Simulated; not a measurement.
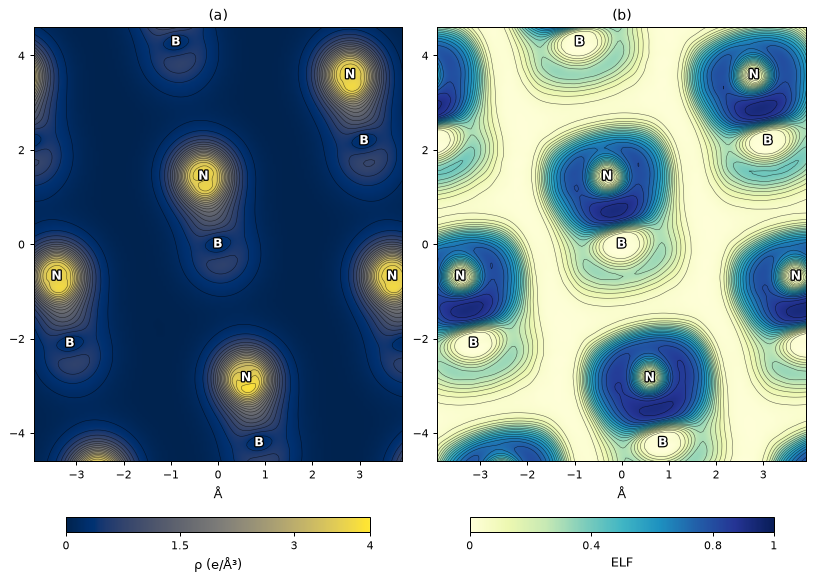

Figure 1: B$_{11}$N$_{12}$ (cell with a defect). (a) valence charge density (pseudo); (b) electron localisation function on the (11̄0) plane of the calculation cell.

Computed without spin polarisation.

Level of theory: DFT PBEsol, scalar-relativistic, plane waves, PAW.

Core electrons are frozen (PAW), and the valence fields are smoothed inside the atomic spheres.

Q: Describe what can be read from this map.

A: The section cuts through B and N sites.
B–N (1.41 Å): ρ is about 1.9 e/Å³ halfway; the ELF peaks at about 0.90 between the atoms.
B–N (1.45 Å): ρ is about 1.8 e/Å³ halfway; the ELF peaks at about 0.90 between the atoms.
B–N (1.47 Å): the density is about 1.7 e/Å³ at the midpoint; the ELF peaks at about 0.90 between the atoms.
Between the atoms the lowest density in this plane is 0.01 e/Å³.
The ELF also peaks beside N, away from the bonds: lone-pair regions.

Run time: the PBEsol relaxation behind this (23 atoms in its input) took 97 s of wall time on 4 threads of Arm Neoverse V1, with a peak memory of 0.83 GiB. The host was shared, and the program was a development build.
